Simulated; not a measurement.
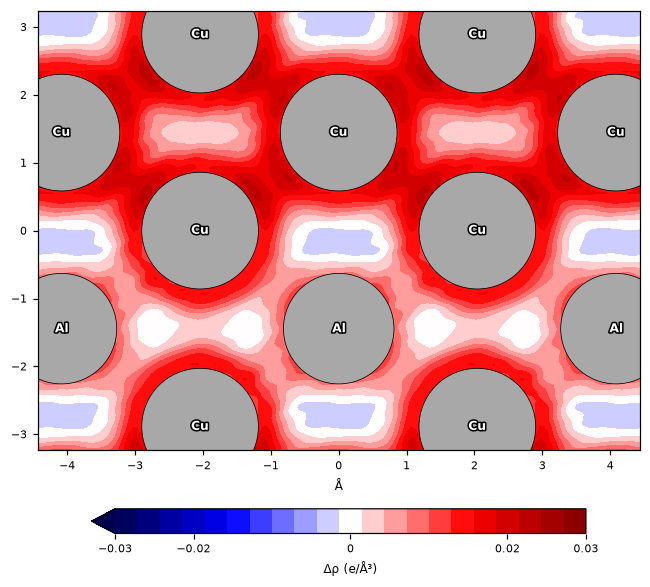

AlCu3. Difference of the valence pseudo-densities of two functionals at the same geometry, on the (101̄) plane of the calculation cell: LDA less r2SCAN0.

Space group Fm-3m; a cell that goes back to a database of computed crystals (as listed there, or changed since), not necessarily the ambient phase.

Both computed with an electronic-structure code (plane waves, PAW), on the same k-point mesh. Grey discs cover the atomic cores.

```
Cu Al
1.0
     0.00000    2.88801    2.88801
     2.88801    0.00000    2.88801
     2.88801    2.88801    0.00000
Cu Al
3 1
Direct
  0.75000 0.75000 0.75000
  0.25000 0.25000 0.25000
  0.50000 0.50000 0.50000
  0.00000 0.00000 0.00000
```

### What does the difference map show?

Against r2SCAN0, LDA gives more density around Cu (+0.016 e/Å³ on average at 1.0 Å from the nucleus), more density around Al (+0.005 e/Å³ on average at 1.0 Å from the nucleus) and a change of +0.019 e/Å³ at the midpoint of Cu–Cu and +0.006 e/Å³ at the midpoint of Al–Cu.

Of two timed runs behind this (inputs of 4 atoms), the shorter took 2.2 s of wall time and the longer 40 s, on 2 threads of Arm Neoverse V1. The hosts were shared, so the times are rough. The program was a development build.
